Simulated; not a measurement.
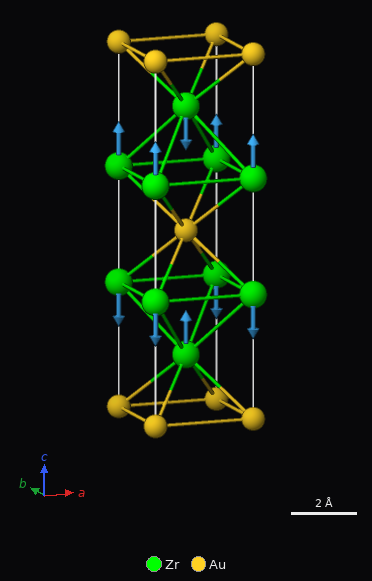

One vibrational mode of crystalline Zr2Au at the zone centre. Displacements are drawn as blue arrows; their common scale and sign are arbitrary. A ball-and-stick model of the conventional cell (2 times the calculation's cell), seen slightly off an axis. Lengths and directions refer to the drawn axes.

Level of theory: DFT PBEsol, scalar-relativistic, plane waves, PAW. (plane-wave cutoff 420 eV; k-point mesh 18 × 18 × 18; occupations fermi dirac; smearing width 0.15 eV; no spin polarisation)

The frequencies depend somewhat on the k-mesh and the smearing.

**What mode is this, and where does it lie in the spectrum?**

This is the A₁g mode at 209 cm⁻¹, the highest optical level, Raman-active by symmetry. The Au atoms stay at rest; all motion is along c; atoms of one kind move against one another, with no net shift of their sublattice.
